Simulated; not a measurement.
Single-point calculation, with input and output: VI$_{2}$

The run: single-point calculation of VI$_{2}$ (P-3m1, 3 atoms in the cell). Method and program: DFT PBEsol, scalar-relativistic, plane waves, PAW, spin-polarised.

The structure derives from a Materials Project entry. Figures and captions count atoms from 1; the log counts them from 0 in places.

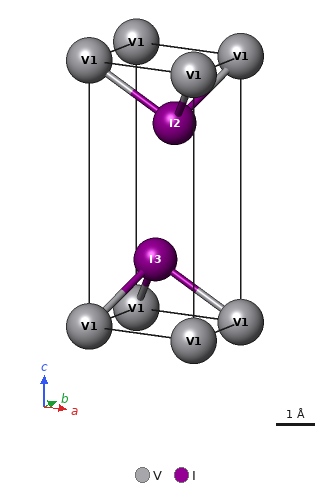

Fig. 1: The input geometry (ball-and-stick view of the cell of the calculation, seen slightly off an axis; atoms are numbered from 1 in the order of the input).

The input:
```yaml
crystal:
  lattice:
    - [4.116368139, 0.0, 0.0]
    - [-2.0581840695, 3.5648793797, 0.0]
    - [0.0, 0.0, 7.1192352701]
  atoms:
    - { symbol: V, position: [0.0, 0.0, 0.0], spin: 2.0 }
    - { symbol: I, position: [0.66666667, 0.33333333, 0.7768433] }
    - { symbol: I, position: [0.33333333, 0.66666667, 0.2231567] }
basis:
  ecutwfc: 420
kpoints:
  mp_grid: { grid: [6, 6, 4] }
hamiltonian:
  xc: pbesol
scf:
  occupations: { method: gaussian, width: 0.1 }
  lower_state_search: "off"
output:
  forces: true
  stress: true
  eigenvalues: true
  populations: true
magnetization:
  spin_polarized: true
```

Run on 1 thread of an Arm (aarch64) CPU, shared host.

Launched with:
```bash
dft run input.yaml --threads 1 --pin off --max-ram 1331MiB --backend cpu --events-out ev --progress --plain --runs-dir out
```

What the program printed:
```
Engine: dft, aarch64-unknown-linux-gnu
Pseudopotentials: kind: paw
Pseudopotential: V, paw, valence charge 13, recommended cutoff 420 eV (normal), V.paw
Pseudopotential: I, paw, valence charge 17, recommended cutoff 420 eV (normal), I.paw
Functional definition: PBEsol
  exchange = pbesol_x
  correlation = pbesol_c
Crystal: 3 atoms, lattice volume = 104.470 Å³
Basis set: ecut = 420 eV, 2027 PW (Γ), exchange–correlation on 60×60×96 points (8 copies of the dense FFT grid, shifted against one another)
Bands: 30, of which v1, the nominal top of the filled ones, is band 24 counted from 1 (23 counted from 0)
Symmetry: 12 space group operations
Space group: P-3m1 (ITA 164), of the structure as read, at distance tolerance 4.7e-5 Å
Magnetic group: BNS 164.85 (UNI 1315), of the structure as read, at distance tolerance 4.7e-5 Å
k-points: 24 of 144
Non-local potential: V, projectors of the file, l = 0: 3, l = 1: 2, l = 2: 3, l = 3: 1
Non-local potential: I, projectors of the file, l = 0: 2, l = 1: 2, l = 2: 2, l = 3: 2
PAW form: soft (Blöchl's): semilocal exchange-correlation on the pseudo side does not see the compensation charge
PAW frozen core: V, regenerated for the run's functional, and the local potential with it (the file was generated under x = pbe(κ = 0.804, μ = 0.2195149727645171), c = pbe(β = 0.06672455060314922))
PAW frozen core: I, regenerated for the run's functional, and the local potential with it (the file was generated under x = pbe(κ = 0.804, μ = 0.2195149727645171), c = pbe(β = 0.06672455060314922))
PAW one-centre angular grid: V, 590 points (default); XC on 64 Gauss nodes
PAW one-centre angular grid: I, 590 points (default); XC on 64 Gauss nodes
Initial density: superposition of atomic densities (chi_scale 0.1, normalization cell, long waves kept (reshape's long-wave potential 0.09 eV rms))
Starting moments: Σ|m| = 2 μB on 1 of 3 sites
Initial wavefunctions: pseudopotential atomic-orbital guess
Functional: x = pbesol(κ = 0.804, μ = 0.12345679012345678), c = pbesol(β = 0.046)
SCF iter   1: F=—  HF=-17755.728973 eV  |F-HF|=—  |Δ(HF+E_count)|=         —  Δρ=1.02e-1 (↑1.02e-1 ↓7.55e-2)  dr2=6.82e1  dr2_m=2.55e-1  M=2.309 μB ∫|m|=2.650 μB  β_m=1.00  ethr=3.10e-3  ⟨swp⟩=6.5  Hψ=6264  notcnv=0
preconditioner: auto → Kerker (q_TF=auto, 2.388 Å⁻¹)  [metal: Δε(μ)=0.038 eV  Ē_g=7.321 eV  σ=0.100 eV  W_gap=0.20  n_scr=22 (ndim 8)  ℏωp=15.8 eV  f_vac=0.149  D(μ)=5.29/eV (n_scr^D=36)]
spin=Collinear: Kerker preconditioning applied to the charge; magnetization (m = ρ↑ − ρ↓) channel mixes plain (no charge-response kernel on spin).
SCF iter   2: F=—  HF=-17751.528204 eV  |F-HF|=—  |Δ(HF+E_count)|=    4.20e0  Δρ=2.95e-2 (↑2.95e-2 ↓2.65e-2)  dr2=2.36e0  dr2_m=1.69e-1  M=2.992 μB ∫|m|=3.076 μB  β_m=1.00  ethr=3.10e-3  ⟨swp⟩=4.0  Hψ=3657  notcnv=0  defer=55
preconditioner: auto → Resta (q_TF=auto, 2.388 Å⁻¹)  ε∞=4.6  [insulator: Δε(μ)=0.259 eV  Ē_g=8.363 eV  σ=0.100 eV  W_gap=0.93  n_scr=22 (ndim 8)  ℏωp=15.8 eV  f_vac=0.133  D(μ)=0.26/eV (n_scr^D=0)  ε∞_Penn≈4.6]
spin=Collinear: Resta preconditioning applied to the charge; magnetization (m = ρ↑ − ρ↓) channel mixes plain (no charge-response kernel on spin).
SCF iter   3: F=—  HF=-17751.186208 eV  |F-HF|=—  |Δ(HF+E_count)|=   3.42e-1  Δρ=1.49e-2 (↑1.42e-2 ↓1.49e-2)  dr2=9.10e-1  dr2_m=2.38e-2  M=3.000 μB ∫|m|=3.228 μB  β_m=1.00  ethr=3.10e-3  ⟨swp⟩=2.4  Hψ=2314  notcnv=0  defer=60
SCF iter   4: F=—  HF=-17751.006064 eV  |F-HF|=—  |Δ(HF+E_count)|=   1.80e-1  Δρ=8.53e-3 (↑8.53e-3 ↓2.90e-3)  dr2=1.23e-1  dr2_m=1.84e-2  M=3.000 μB ∫|m|=3.294 μB  β_m=0.30  ethr=1.94e-3  ⟨swp⟩=2.9  Hψ=2600  notcnv=0  defer=65
Mixer restart at iter 4: flushing history
spin-set hold released at iteration 4 (site moments contracting): the magnetisation degrees of freedom join the quasi-Newton model from the next iteration; the mixer history was flushed
SCF iter   5: F=—  HF=-17751.023998 eV  |F-HF|=—  |Δ(HF+E_count)|=   1.79e-2  Δρ=3.42e-3 (↑3.42e-3 ↓2.83e-3)  dr2=2.69e-2  dr2_m=3.30e-3  M=3.000 μB ∫|m|=3.271 μB  β_m=0.44  ethr=2.61e-4  ⟨swp⟩=2.2  Hψ=1964  notcnv=0  defer=77
SCF iter   6: F=—  HF=-17751.055965 eV  |F-HF|=—  |Δ(HF+E_count)|=   3.20e-2  Δρ=1.99e-3 (↑1.99e-3 ↓1.31e-3)  dr2=1.10e-2  dr2_m=1.09e-3  M=3.000 μB ∫|m|=3.274 μB  β_m=0.54  ethr=5.73e-5  ⟨swp⟩=1.9  Hψ=1786  notcnv=0  defer=77
SCF iter   7: F=—  HF=-17751.063299 eV  |F-HF|=—  |Δ(HF+E_count)|=   7.33e-3  Δρ=3.58e-4 (↑3.58e-4 ↓3.53e-4)  dr2=1.25e-3  dr2_m=3.51e-6  M=3.000 μB ∫|m|=3.272 μB  β_m=0.77  ethr=2.34e-5  ⟨swp⟩=2.0  Hψ=1789  notcnv=0  defer=77
SCF iter   8: F=—  HF=-17751.064370 eV  |F-HF|=—  |Δ(HF+E_count)|=   1.07e-3  Δρ=1.15e-4 (↑1.15e-4 ↓1.12e-4)  dr2=1.38e-4  dr2_m=2.01e-7  M=3.000 μB ∫|m|=3.272 μB  β_m=0.86  ethr=2.65e-6  ⟨swp⟩=2.0  Hψ=1738  notcnv=0  defer=77
SCF iter   9: F=—  HF=-17751.064591 eV  |F-HF|=—  |Δ(HF+E_count)|=   2.20e-4  Δρ=3.43e-5 (↑3.43e-5 ↓3.04e-5)  dr2=5.19e-6  dr2_m=5.49e-8  M=3.000 μB ∫|m|=3.271 μB  β_m=0.92  ethr=2.93e-7  ⟨swp⟩=2.0  Hψ=1890  notcnv=0  defer=77
SCF iter  10: F=—  HF=-17751.064619 eV  |F-HF|=—  |Δ(HF+E_count)|=   2.81e-5  Δρ=1.66e-5 (↑1.66e-5 ↓9.57e-6)  dr2=1.05e-6  dr2_m=2.88e-8  M=3.000 μB ∫|m|=3.271 μB  β_m=0.96  ethr=1.11e-8  ⟨swp⟩=2.8  Hψ=2433  notcnv=0  defer=79
iter 11 met the thresholds in force, and the SCF goes on: an eigenvalue changes by 0.09 meV, over its tolerance of 0.07 meV (output.eigenvalues, Limitations)
SCF iter  11: F=-17751.064622 eV  HF=-17751.064622 eV  |F-HF|=1.75e-7  |Δ(HF+E_count)|=   2.76e-6  Δρ=3.13e-6 (↑3.13e-6 ↓2.94e-6)  dr2=6.91e-8  dr2_m=6.48e-10  M=3.000 μB ∫|m|=3.271 μB  β_m=0.98  ethr=2.13e-10  ⟨swp⟩=11.5  Hψ=7841  notcnv=0
iter 12 met the thresholds in force, and the SCF goes on: an eigenvalue changes by 0.76 meV, over its tolerance of 0.50 meV (output.eigenvalues, Limitations)
SCF iter  12: F=-17751.064622 eV  HF=-17751.064622 eV  |F-HF|=4.06e-9  |Δ(HF+E_count)|=   2.08e-7  Δρ=3.43e-6 (↑3.43e-6 ↓1.18e-6)  dr2=2.15e-8  dr2_m=1.69e-9  M=3.000 μB ∫|m|=3.271 μB  β_m=1.00  ethr=1.47e-10  ⟨swp⟩=3.4  Hψ=5180  notcnv=0
Mixer restart at iter 12: flushing history
SCF iter  13: F=-17751.064622 eV  HF=-17751.064622 eV  |F-HF|=2.65e-7  |Δ(HF+E_count)|=   5.91e-8  Δρ=9.65e-6 (↑9.65e-6 ↓3.33e-6)  dr2=2.75e-7  dr2_m=1.02e-8  M=3.000 μB ∫|m|=3.271 μB  β_m=1.00  ethr=4.57e-11  ⟨swp⟩=2.5  Hψ=2527  notcnv=0  κ⁻¹=1.0e0(r=1)
SCF iter  14: F=-17751.064622 eV  HF=-17751.064622 eV  |F-HF|=6.16e-9  |Δ(HF+E_count)|=   4.75e-8  Δρ=7.55e-7 (↑7.55e-7 ↓5.57e-7)  dr2=6.80e-9  dr2_m=2.11e-11  M=3.000 μB ∫|m|=3.271 μB  ethr=4.57e-11  ⟨swp⟩=2.1  Hψ=4490  notcnv=0
SCF 1 converged in 14 iterations: F = -17751.064622 eV  dr2 = 6.80e-9
  greatest PAW one-centre occupation: 0.999 electrons in one spin orbital (limit 2), on the V atom at site 0 (counted from 0), in its partial waves of l = 0
```

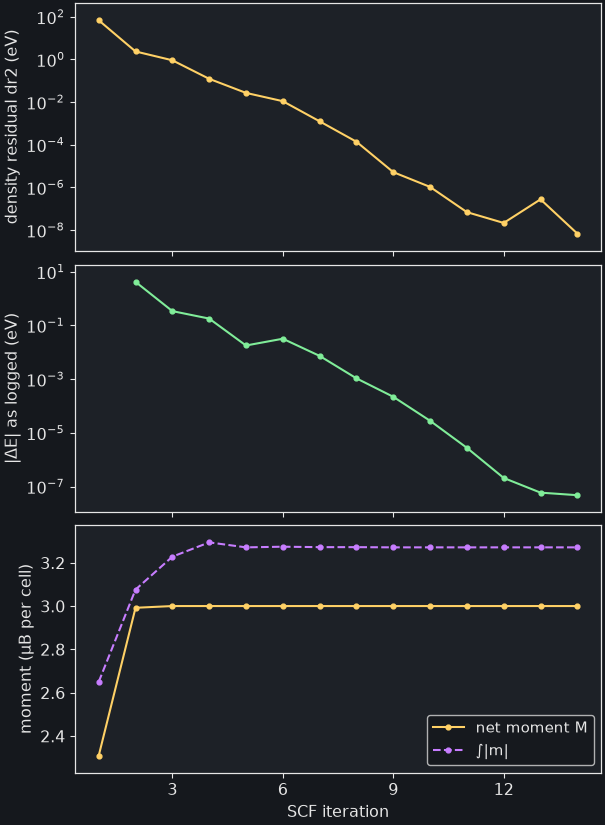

Fig. 2: Convergence of the self-consistent field: density residual dr2, size of the energy change and magnetic moment against the SCF iteration. The residual comes down, with one marked jump up, by a factor of about 15, at step 13. The net moment goes from 2.3 to 3.0 μB per cell.

```
SCF converged after 14 iterations
an eigenvalue changed by more than its tolerance at an iteration that met the thresholds in force, so the SCF went on 2 times, its first undamped step at iteration 12: the last check found none over its tolerance
Magnetization: 3.0000 μB (25.0000 up, 22.0000 down)
Absolute magnetization: 3.2743 μB (∫|ρ↑−ρ↓|, with the PAW one-centre terms)
Spin contamination: 0.0344 ħ² per cell (⟨S²⟩ above its minimum at these occupations)
Per-site moments (μB) at R_I (Å): [(2.6626002402534095, 1.1792123259797311), (-0.04419682623651952, 1.1792123259797311), (-0.04419682623651965, 1.1792123259797311)]
Free energy (F): -17751.064622 eV
Harris-Foulkes:  -17751.064622 eV  (|F-HF|=6.16e-9)
Internal energy: -17751.064622 eV  (E = F + TS)
E sigma→0 (E₀):  -17751.064622 eV
Fermi energy:    7.549648 eV
--- Per-component energies (eV) ---
  E_band       = -1024.786998
  E_kinetic    = 711.211238
  E_local      = -6167.600922  (includes V_loc(G=0)·N_el)
  E_nonlocal   = -214.238161
  E_hartree    = 3051.125162
  E_xc         = -380.586004
  E_vxc        = -417.430759  (∫ρ·V_xc dr)
  E_paw        = -10564.718046  (= ΣΔE_a)
  E_vpaw       = -1038.978326  (= ΣTr[D̂ρ^β])
  E_aug_tail   = 0.000267  (compensation charges beyond the density's cutoff)
  E_ewald      = -4187.232119
  E_core_change = 0.973963  (= ΣΔE_core)
  E_smearing   = -0.000000  (= −TS)
  E_closure    = -0.000000  (closes the sum)
  Σ components = -17751.064622   (vs F -17751.064622, Δ=0.00e0)
--- Forces (eV/Å), atoms counted from 1 ---
  atom   1  V      0.00000000    -0.00000000     0.00000000
  atom   2  I      0.00000000     0.00000000     0.42022128
  atom   3  I      0.00000000    -0.00000000    -0.42022128
  max |Σ_I F_I| component: 1.45e-19 eV/Å
--- Stress (GPa, compression-positive) ---
       -2.482701      -0.000000      -0.000000
        0.000000      -2.482701      -0.000000
       -0.000000      -0.000000      -2.306142
  P = ⅓ Tr σ = -2.4238 GPa (-24.238 kbar)
--- Band table (eV; the first three rows and the last of 48) ---
  k-point 0 ↑: bands = ["-57.4115", "-38.4746", "-38.4746", "-38.4741", "-38.4741", "-38.4577", "-38.4577", "-38.4569", "-38.4569", "-38.4491", "-38.4488", "-31.4307", "-31.4004", "-31.4004", "-6.9176", "-6.1644", "1.8094", "3.8531", "3.8531", "5.1974", "5.2881", "5.2881", "6.4819", "6.4819", "6.6522", "8.5017", "8.5017", "9.7208", "10.3468", "12.8428"]
  k-point 1 ↑: bands = ["-57.4115", "-38.4746", "-38.4746", "-38.4741", "-38.4741", "-38.4576", "-38.4576", "-38.4569", "-38.4569", "-38.4490", "-38.4488", "-31.4307", "-31.4004", "-31.4004", "-6.8838", "-6.2124", "2.0400", "3.8642", "3.8642", "4.6710", "5.2632", "5.2632", "6.4802", "6.4802", "6.7039", "8.5352", "8.5352", "10.3091", "10.4248", "12.7929"]
  k-point 2 ↑: bands = ["-57.4115", "-38.4746", "-38.4746", "-38.4741", "-38.4741", "-38.4576", "-38.4576", "-38.4569", "-38.4569", "-38.4490", "-38.4489", "-31.4307", "-31.4004", "-31.4004", "-6.8448", "-6.2655", "2.3553", "3.8755", "3.8755", "4.1243", "5.2382", "5.2382", "6.4785", "6.4785", "6.7306", "8.5691", "8.5691", "10.4557", "11.0837", "12.7430"]
  k-point 23 ↓: bands = ["-54.8837", "-38.4851", "-38.4849", "-38.4849", "-38.4849", "-38.4672", "-38.4670", "-38.4670", "-38.4664", "-38.4578", "-38.4578", "-28.9335", "-28.8861", "-28.8861", "-6.0356", "-6.0356", "2.4983", "2.6088", "2.6088", "3.3945", "4.3115", "4.3115", "9.2221", "9.4570", "9.4570", "9.7128", "9.7128", "12.2389", "12.2389", "12.4727"]
--- Löwdin populations: 3 sites ---
  site symbol       q [e]    m [muB]
     0      V     12.3903     3.1001
     1      I     17.2172    -0.0853
     2      I     17.2172    -0.0853
  spilling = 0.003731 (of n_electrons = 47.000000)
```

File populations.tsv:
```
# site	symbol	l	j	q_up	q_dn
# orbitals = lowdin
# n_electrons = 47.000000
# spilling = 0.003731
0	V	0_3S	-	0.998791	0.998946
0	V	0_4S	-	0.300072	0.232370
0	V	1_3P	-	2.999794	2.999549
0	V	2_3D	-	3.446573	0.414217
1	I	0_5S	-	0.962240	0.961825
1	I	1_5P	-	2.604027	2.689901
1	I	2_4D	-	4.999671	4.999507
2	I	0_5S	-	0.962240	0.961825
2	I	1_5P	-	2.604027	2.689901
2	I	2_4D	-	4.999671	4.999507
```

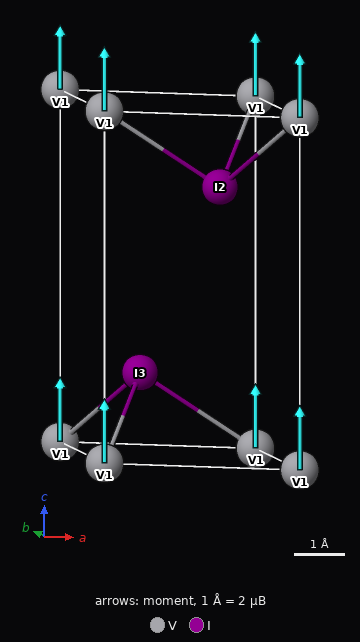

Fig. 3: Magnetic moments of the sites as teal arrows (ball-and-stick view of the cell of the calculation, seen slightly off an axis; atoms are numbered from 1 in the order of the input); small moments hardly show. The run is collinear, so the axis drawn is arbitrary. Site moments: V1 (2.66 μB). They are counted near the atoms and needn't add up to the moment of the cell.

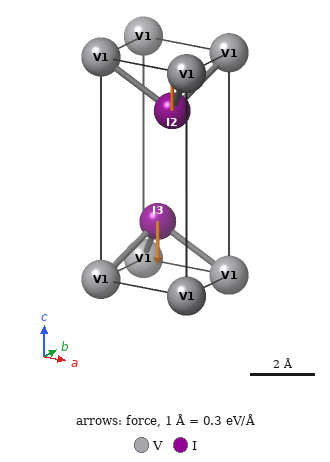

Fig. 4: Forces on the atoms as orange arrows (ball-and-stick view of the cell of the calculation, seen slightly off an axis; atoms are numbered from 1 in the order of the input). The largest act on I2, I3 (0.42 eV/Å). The geometry is not a stationary point of this energy.

Summary:

```tsv
quantity	value
outcome	converged
space group (tolerance 0.01 Å)	P-3m1 (164)
electrons treated	47
free energy	−17751.0646 eV
Fermi energy	7.550 eV
gap on the k-point mesh	1.01 eV
net moment of the cell	3.00 μB
integrated absolute moment	3.27 μB
pressure	−2.42 GPa
largest force (length of the vector)	0.420 eV/Å
wall time	31 s
peak memory	0.46 GiB
```
